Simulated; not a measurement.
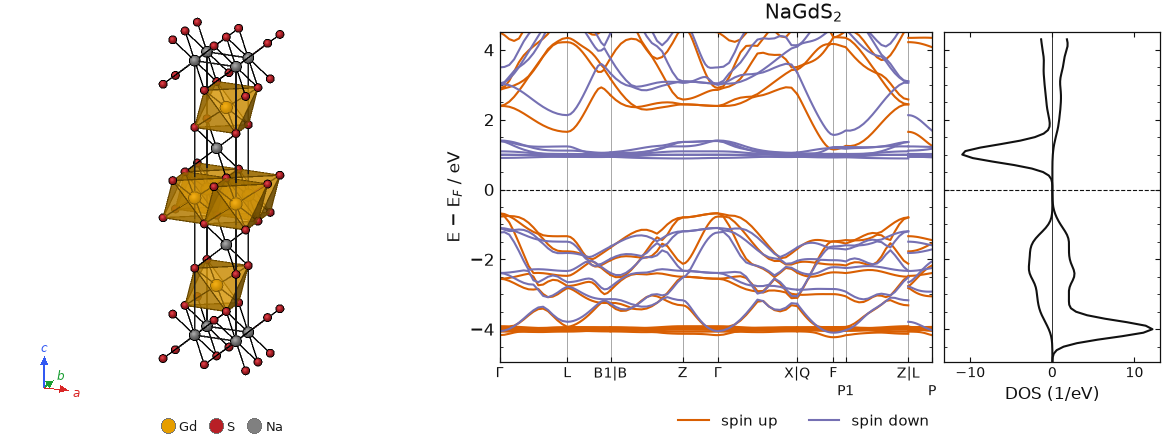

Band structure and density of states, beside the structure. Energies are counted from the Fermi level. Spin-down states are drawn negative. The DOS curve is built from the levels of the k mesh with Gaussians 0.55 eV wide, which also blur the band edges; ripples of that width can come from the mesh.

Structure: NaGdS$_{2}$, space group R-3m (No. 166), 4 atoms in the primitive cell; a = 4.014 Å, c = 19.878 Å (hexagonal axes).

Computed with an electronic-structure code: LDA, built-in PAW, collinear spin, ferromagnetic start, no spin-orbit coupling, 8×8×8 k mesh, 420 eV cutoff, Fermi-Dirac smearing of 0.05 eV.

**What does the band structure say about the gap?**

The material is gapped. The gap along this path is 1.57 eV and indirect, from the valence-band top at Γ to the conduction-band bottom at Z; the smallest direct gap within one spin is 2.01 eV, at Γ. The top filled level has spin up and the bottom empty one spin down.

**Is the cell magnetic? Give the net moment.**

The two spin channels differ: the cell has a net moment of 7.0 μB, with spin up in the majority.

The run ends ferromagnetic, with 7.00 μB a cell. A cell with one magnetic atom can't hold antiferromagnetic order, which such compounds often take. Spin-orbit coupling is left out, which matters for Gd. The PAW data sets were made with another functional. Semilocal functionals put the empty 4f levels of Gd too low. LDA, GGA and most meta-GGA functionals understate gaps. The cell is at −4 GPa in this functional. In reduced coordinates of the cell that was run, L is (0.5, 0, 0), B1 is (0.5, 0.187, −0.187), B is (0.813, 0.5, 0.187), Z is (0.5, 0.5, 0.5), X is (0.344, 0, −0.344), Q is (0.656, 0.344, 0), F is (0.5, 0.5, 0), P1 is (0.656, 0.656, 0.187) and P is (0.813, 0.344, 0.344).

Run time: the LDA band structure behind this (4 atoms in its input) took 54 s of wall time on 2 threads of Intel Xeon at 2.5 GHz (Skylake/Cascade Lake), with a peak memory of 0.6 GiB. Launch command: `dft run input.yaml --threads 2 --pin off --max-ram 5632MiB --backend cpu --events-out ev --progress --plain --runs-dir out`. The host was shared, and the program was a development build.
